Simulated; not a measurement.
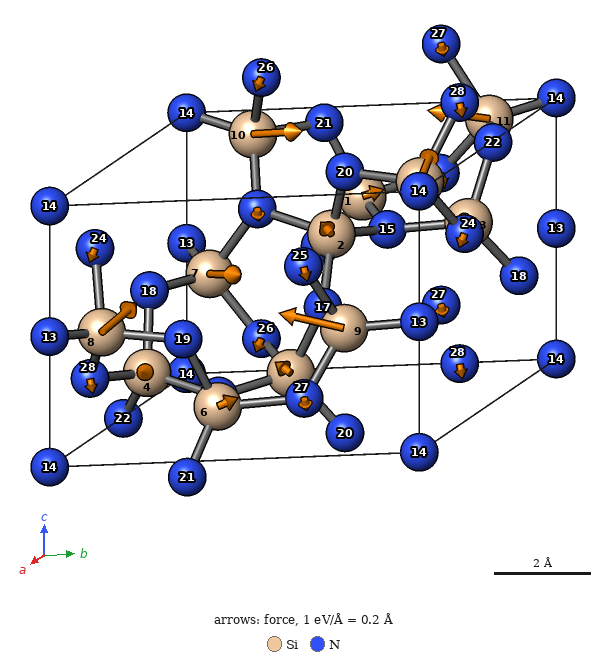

Starting geometry of solid Si$_{3}$N$_{4}$ (set up in P31c) with the computed forces as orange arrows. The picture is a ball-and-stick view of the cell of the calculation, seen slightly off an axis.

These are results of DFT, PBE, plane-wave PAW, default files, scalar-relativistic, not measurements. Settings: plane-wave cutoff 420 eV; k-point mesh 4 × 4 × 5; occupations fermi dirac; smearing width 0.02 eV; no spin polarisation; atoms relaxed in a fixed cell; force threshold 0.02 eV/Å; at most 60 steps.

**Is this structure relaxed? If not, where do the atoms go?**

It isn't relaxed: the largest force vector, on Si atoms, is 7.09 eV/Å. The final displacements follow the starting forces only in part (cosine between the two patterns 0.78). The energy falls by 146 meV per atom in 3 accepted moves (4 points after the start). The largest force component goes from 6.8 to 0.012 eV/Å. The line search rejected the trial step at point 3 of the run, counted from 0. The largest moves, 0.17 Å, are those of Si atoms. Largest moves by element: Si 0.17 Å, N 0.14 Å. The cell stays as it was. Near-neighbour distances that change, for instance: N–Si 1.858 → 1.730 Å, N–Si 1.622 → 1.740 Å, N–Si 1.853 → 1.751 Å, N–Si 1.700 → 1.745 Å. Among the angles between lasting bonds that change: N–Si–N 103.6° → 112.6°, N–Si–N 118.7° → 110.1°, Si–N–Si 116.6° → 122.9°. The space group stays P31c (No. 159). Cost: 4.2 min on 1 thread of Arm Neoverse V1, on a shared host, peak memory 0.72 GiB.
